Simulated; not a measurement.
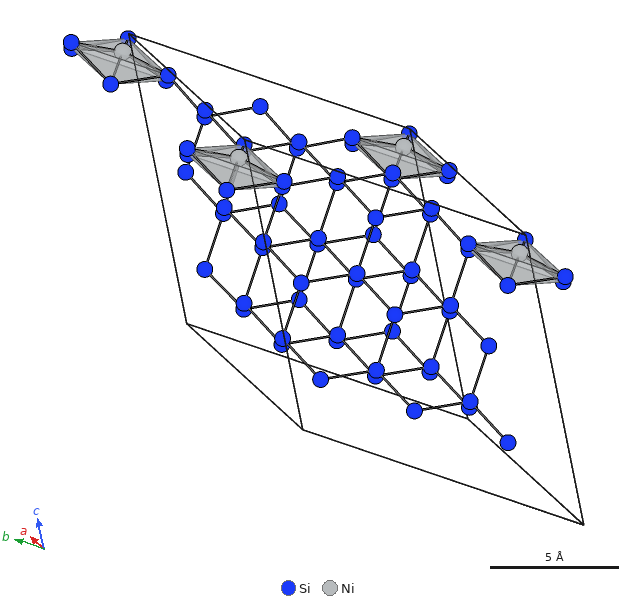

The figure gives a polyhedral picture of the atoms, viewed from a general direction. The parallelepiped is the simulation cell. Some atoms of the next cells are drawn as well.

Si54Ni, space group R3m (No. 160), a = 11.60 Å, b = 11.60 Å, c = 11.60 Å, α = 60.00°, β = 60.00°, γ = 60.00°.

The calculation used an electronic-structure code, DFT PBE, scalar-relativistic, plane waves, PAW, with plane waves up to 420 eV, k-point mesh 2×2×2, Gaussian smearing of 0.02 eV, no spin polarisation (a spin-restricted run, not always the ground state).

**Metal or not?**

A semiconductor at this level, with a gap of 0.41 eV on the k-mesh (the true edges may lie between mesh points, so the gap can be somewhat smaller).

Provenance: a structure listed in the Materials Project, repeated into a supercell with a point defect put in. Later steps of the study changed the cell or its atoms. An electronic-structure calculation with the program was run on it.

The PBE path search behind this (55 atoms in its input) took 3.7 min of wall time on 8 threads of Intel Xeon Platinum 8375C (Ice Lake), with a peak memory of 13 GiB. The host was shared with other jobs. The program was a development build.
